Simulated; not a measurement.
System: SrCl₂, space group Fm-3m (No. 225).

The given structure:
```
CELL_PARAMETERS angstrom
0.00000 3.45346 3.45346
3.45346 0.00000 3.45346
3.45346 3.45346 0.00000
ATOMIC_POSITIONS crystal
Sr 0.00000 0.00000 0.00000
Cl 0.75000 0.75000 0.75000
Cl 0.25000 0.25000 0.25000
```

How it was computed, with an electronic-structure code: Born effective charges by linear response at the zone centre, in units of the proton charge, Cartesian axes of the given cell; DFT, PBEsol, plane waves, PAW. Level: PBEsol, no spin polarisation.

periodic directions 3; potentials PAW; wave cutoff 420 eV; k mesh 6×6×6.

Describe the result: the mean Born effective charge of each atom. The cases: Sr; Cl 1; Cl 2.

The largest in size is that of Sr, 2.49 e, and the charges add up to 0.00 e. The charges are isotropic.

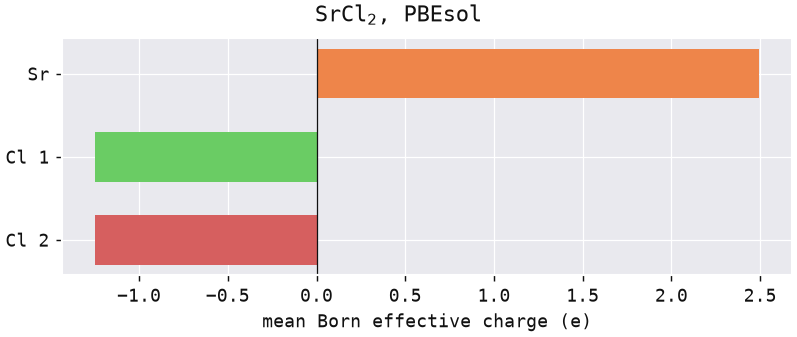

The PBEsol phonon run behind this took 13 s of wall time on 2 threads of AMD EPYC 7R13 (Zen 3), with a peak memory of 0.68 GiB. The host was shared with other jobs. The program was a development build.
